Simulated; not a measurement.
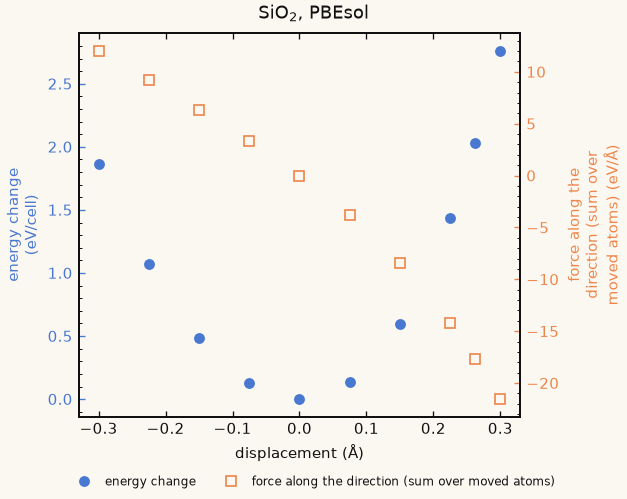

Plotted: energy change and force along the direction (sum over moved atoms) against displacement for SiO₂, space group Cmcm (No. 63).

Structure:
```yaml
crystal:
  lattice:
    - [3.76540, -8.12846, 0.00000]
    - [3.76540, 8.12846, 0.00000]
    - [0.00000, 0.00000, 5.25142]
  atoms:
    - { symbol: Si, position: [0.01028, 0.40261, 0.25000] }
    - { symbol: Si, position: [0.40261, 0.01028, 0.75000] }
    - { symbol: Si, position: [0.59739, 0.98972, 0.25000] }
    - { symbol: Si, position: [0.98972, 0.59739, 0.75000] }
    - { symbol: Si, position: [0.44302, 0.55698, 0.25000] }
    - { symbol: Si, position: [0.55698, 0.44302, 0.75000] }
    - { symbol: O, position: [0.00000, 0.50000, 0.50000] }
    - { symbol: O, position: [0.50000, 0.00000, 0.50000] }
    - { symbol: O, position: [0.50000, 0.00000, 0.00000] }
    - { symbol: O, position: [0.00000, 0.50000, 0.00000] }
    - { symbol: O, position: [0.20998, 0.43627, 0.25000] }
    - { symbol: O, position: [0.43627, 0.20998, 0.75000] }
    - { symbol: O, position: [0.56373, 0.79002, 0.25000] }
    - { symbol: O, position: [0.79002, 0.56373, 0.75000] }
    - { symbol: O, position: [0.83073, 0.16927, 0.25000] }
    - { symbol: O, position: [0.16927, 0.83073, 0.75000] }
    - { symbol: O, position: [0.50000, 0.50000, 0.00000] }
    - { symbol: O, position: [0.50000, 0.50000, 0.50000] }
```

Method: one atom of a crystal moved along a line, all else fixed, by plane-wave density functional theory with PAW datasets, free energies less that of the undisturbed cell; scalar-relativistic. Level: PBEsol, no spin polarisation.

- wave cutoff: 420 eV
- k mesh: 4×4×4
- occupations: Gaussian
- smearing width: 0.05 eV
- k shift: (0, 0, 0) (mesh steps)
- start: relaxed
- moved atom: 1
- direction: (0.5774, 0.5774, 0.5774) (Cartesian unit vector)

Tabulate the plotted points.

```
displacement (Å)  energy change (eV/cell)  force along the direction (sum over moved atoms) (eV/Å)
         -0.3000                     1.86                                                     12.0
         -0.2250                     1.07                                                      9.2
         -0.1500                     0.49                                                      6.3
         -0.0750                     0.13                                                      3.3
          0.0000                     0.00                                                      0.0
          0.0750                     0.14                                                     -3.8
          0.1500                     0.59                                                     -8.4
          0.2250                     1.43                                                    -14.2
          0.2625                     2.03                                                    -17.7
          0.3000                     2.76                                                    -21.5
```

Timing: 10 of the runs behind this (PBEsol single point; inputs of 18 atoms) needed 7 to 24 s of wall time each (median 15 s), on 4 threads of Arm Neoverse V2. Launch command: `dft run input.yaml --threads 4 --pin off --max-ram 9216MiB --backend cpu --events-out ev --progress --plain --runs-dir out`. The hosts were shared with other jobs. The program was a development build.
